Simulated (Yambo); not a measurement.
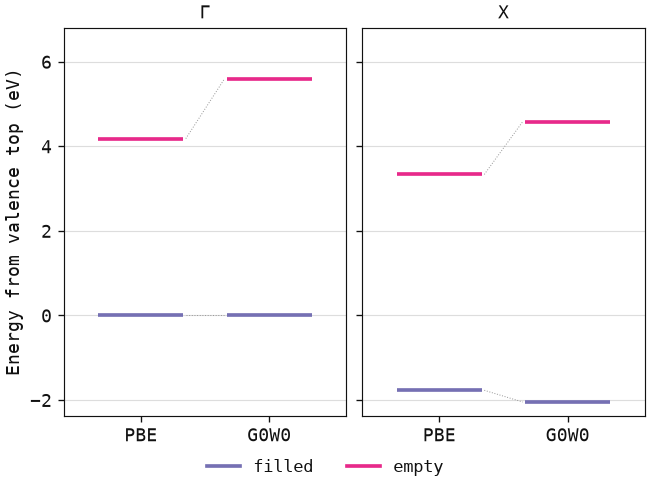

Levels at Γ and X in PBE and in G0W0, each set counted from its own valence top. Only the states that were corrected are drawn, so degenerate partners can be missing.

System: zincblende AlN, space group F-43m (No. 216), 2 atoms in the primitive cell; cubic a = 4.368 Å. Starting point: PBE, PseudoDojo 0.4.1 SR PBE standard, no spin polarisation, no spin-orbit coupling, 6×6×6 k mesh, 680 eV cutoff, fixed occupations (Yambo). Many-body step: G0W0 with frequency dependence of W plasmon pole, bands in the response 154, bands in the self-energy 154, cutoff of the response matrix 15 Ry and cutoff of exchange and Vxc 50 Ry.

**What does G0W0 do to the gap?**

Over the k points that were corrected, the smallest gap goes from 3.33 eV in PBE (Γ to X) to 4.58 eV in G0W0 (Γ to X), a change of +1.25 eV (+38 %).

**Is the correction a rigid shift of the empty levels?**

Counted from the valence top, the lowest empty level moves by +1.41 eV at Γ and +1.25 eV at X: a spread of 0.16 eV on a mean of 1.33 eV, so one scissor shift describes this level well. The top filled level also moves against the valence top, by −0.28 eV at X.

**What are the quasiparticle weights at the band edges?**

The quasiparticle weight (renormalisation factor) lies between 0.79 and 0.84 for the top filled and first empty levels.

| k point | PBE direct gap (eV) | G0W0 direct gap (eV) |
| --- | --- | --- |
| Γ | 4.18 | 5.59 |
| X | 5.10 | 6.63 |

The k mesh is thin for GW. The usual form of AlN is wurtzite. Bands, cutoffs and mesh are finite, so these values aren't at the basis limit.

Timing: the Yambo run behind this (2 atoms in its input) needed 2.5 min (wall time) on one thread of Arm Neoverse V1. The host was shared, so the time is rough. The ground-state run before it isn't counted.
